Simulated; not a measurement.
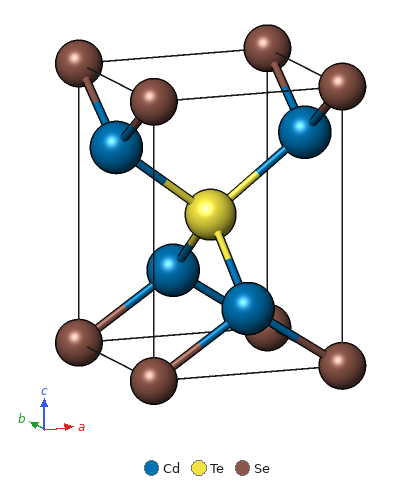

Ball-and-stick drawing of the structure, looking slightly off an axis. The conventional unit cell is drawn as a box.

Edges and angles: a = 4.496 Å, b = 4.496 Å, c = 6.322 Å, α = 90.00°, β = 90.00°, γ = 90.00°.

Find the formula by counting the atoms in the cell.

Answer. Cd2TeSe. The cell holds 2 Cd, 1 Te, 1 Se, counting shared atoms by their share.

Which space group does it belong to?

Answer. P-4m2 (No. 115), with Cd on 2g, Te on 1c and Se on 1a.

What lies around Te?

Answer. Each Te has four Cd in a tetrahedral arrangement at about 2.8 Å.

How do the bonded atoms link up through the crystal?

Answer. The bonds build a three-dimensional framework.

Its origin is a structure listed in the Materials Project. Earlier steps of the study may have refined or changed the cell and positions. It went into a calculation with the program.

Timing: the r2SCAN single point behind this (16 atoms in its input) took 2.3 min on 2 threads of Arm Neoverse V2, with a peak memory of 3.1 GiB. The host was shared, and the program was a development build.
